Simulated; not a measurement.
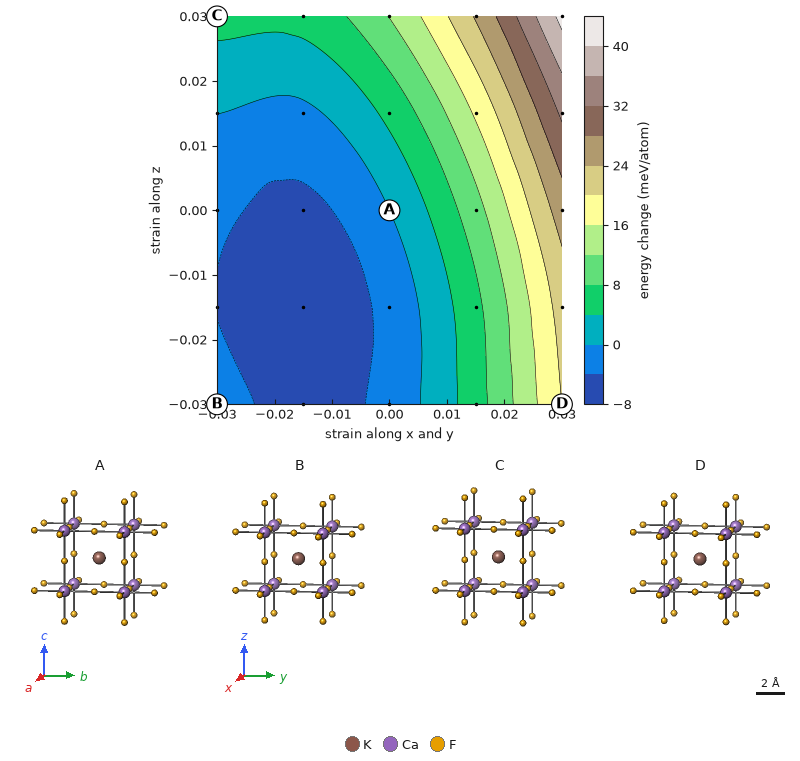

A crystal of KCaF3 (Pm-3m): the cell is strained equally along x and y and separately along z, with the atoms kept at their fractional coordinates. x, y and z are the Cartesian axes of the input. The map is interpolated between the computed points (dots). The lettered frames are marked on it. A ball-and-stick model of the cell of the calculation, seen along the a axis, with a slight tilt.

Method: DFT PBEsol, scalar-relativistic, plane waves, PAW. Settings: plane-wave cutoff 420 eV; k-point mesh 6 × 6 × 6; occupations gaussian; smearing width 0.05 eV; no spin polarisation. Energies (free energies at the smearing named) are counted from the cell as listed in its source, which wasn't relaxed.

Describe the energy landscape.

In pairs of (strain along x and y; strain along z): the lowest computed point lies at (−0.015, −0.015) (−6.8 meV/atom), the highest at (0.030, 0.030) (41.2 meV/atom). The valley is tilted: raising the in-plane strain is made harder by raising the strain along z. Over the ranges scanned the energy rises more along the first axis, the in-plane strain. The pressure runs from −5.3 GPa at (0.030, 0.030) to 2.4 GPa at (−0.030, −0.030). The frames lie at A (0.000, 0.000): 0.0 meV/atom, B (−0.030, −0.030): −2.0 meV/atom, C (−0.030, 0.030): 5.4 meV/atom, D (0.030, −0.030): 20.0 meV/atom.

Timing: 24 of the runs behind this (PBEsol single point; inputs of 5 atoms) took 2.4 to 6.1 s of wall time each (median 4.8 s), on one thread (processor not recorded). The program was a development build.
